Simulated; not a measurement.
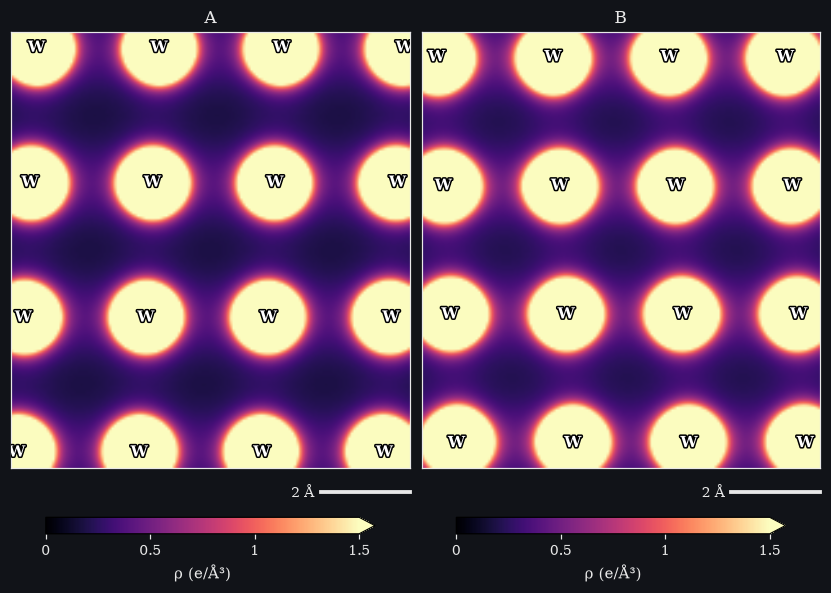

W. The valence pseudo-density of two cells that differ in size and shape, on the (101) plane of each (indices in the axes of the calculation cell), at one length scale and on one colour scale; one has 15.1 and the other 16.7 Å³ an atom.

Computed with an electronic-structure code, DFT PBEsol, scalar-relativistic, plane waves, PAW.

The density is the valence pseudo-density of a PAW calculation; it isn't the true density close to the nuclei.

The larger cell:

```cif
data_structure
_symmetry_space_group_name_H-M 'P 1'
_symmetry_Int_Tables_number 1
_cell_length_a 2.9005
_cell_length_b 2.7574
_cell_length_c 2.8290
_cell_angle_alpha 62.542
_cell_angle_beta 64.078
_cell_angle_gamma 59.937
_cell_volume 16.74
loop_
_atom_site_label
_atom_site_type_symbol
_atom_site_fract_x
_atom_site_fract_y
_atom_site_fract_z
_atom_site_occupancy
W1 W 0.00000 0.00000 0.00000 1
```

The smaller cell: a = 2.759 Å, b = 2.616 Å, c = 2.829 Å, α = 60.74°, β = 62.48°, γ = 63.44°.

Question: Which panel shows the smaller cell, and what does the compression change?

Answer: Panel B is the smaller cell, by 10 % in volume. From the larger cell to the smaller, the shortest W–W contact goes from 2.76 to 2.62 Å, and the density at its midpoint from 0.41 to 0.51 e/Å³; the pressure goes from −12 to 20 GPa.

PAW datasets: the set soft_1.

Of two timed runs behind this (PBEsol single point), the shorter needed 30 s of wall time and the longer 33 s, on one thread of Intel Xeon Platinum 8488C (Sapphire Rapids). Launch command: `dft run input.yaml --threads 1 --pin off --max-ram 2048MiB --backend cpu --events-out ev --progress --plain --runs-dir out`. The hosts were shared with other jobs. The program was a development build.
